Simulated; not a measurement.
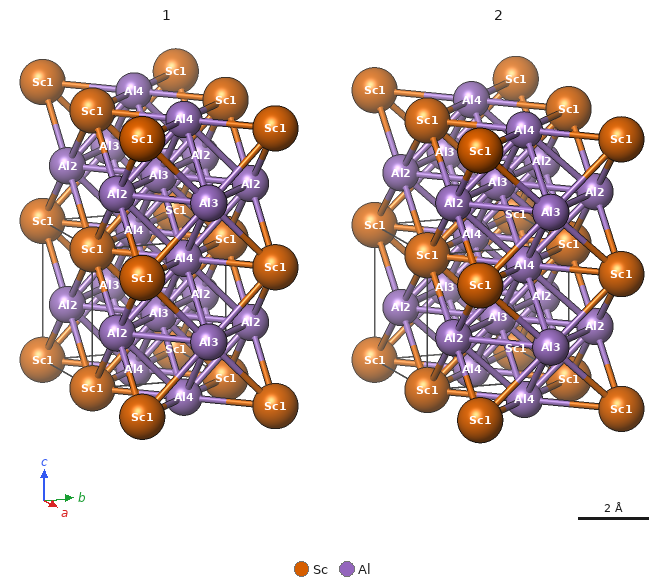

Two geometries of a crystal of ScAl$_{3}$ (set up in Pm-3m): one is the relaxed structure, the other was perturbed away from it. Style: ball-and-stick. Shown: the cell of the calculation, repeated 2 × 1 × 2 with one cell outlined, slightly off an axis.

Method: DFT PBEsol, scalar-relativistic, plane waves, PAW. Set-up: plane-wave cutoff 420 eV; k-point mesh 14 × 14 × 14; occupations gaussian; smearing width 0.1 eV; no spin polarisation.

Question: Which one is perturbed?

Answer: Structure 2 is the perturbed one. Biaxial strain in the a–b plane, +6.0 %, is applied. The c axis and the atoms are relaxed. Energy change: +67.2 meV per atom. Pressure: 0.0 GPa before, −6.2 GPa after. The principal stresses (compression positive) are 0.0 GPa along c and −9.3 GPa across it. It is metallic before and after. Cell: a = b 4.071 → 4.316 Å (+6.0 %), c 4.071 → 3.951 Å (−3.0 %). Volume +9.0 %. No atom moves by more than 0.005 Å relative to the cell. Among the bonded contacts that change: Al–Al 2.879 → 2.926 to 3.052 Å, Al–Sc 2.879 → 2.926 to 3.052 Å. The space group (tolerance 0.01 Å) goes from Pm-3m (No. 221) to P4/mmm (No. 123).

Wall-clock times with 4 atoms in the input, where recorded: PBEsol single point, 4.9 s; PBEsol cell relaxation, 54 s. They ran on one thread of Arm Neoverse V2. This isn't a like-for-like benchmark. The hosts were shared, so the times are rough. The program was a development build.
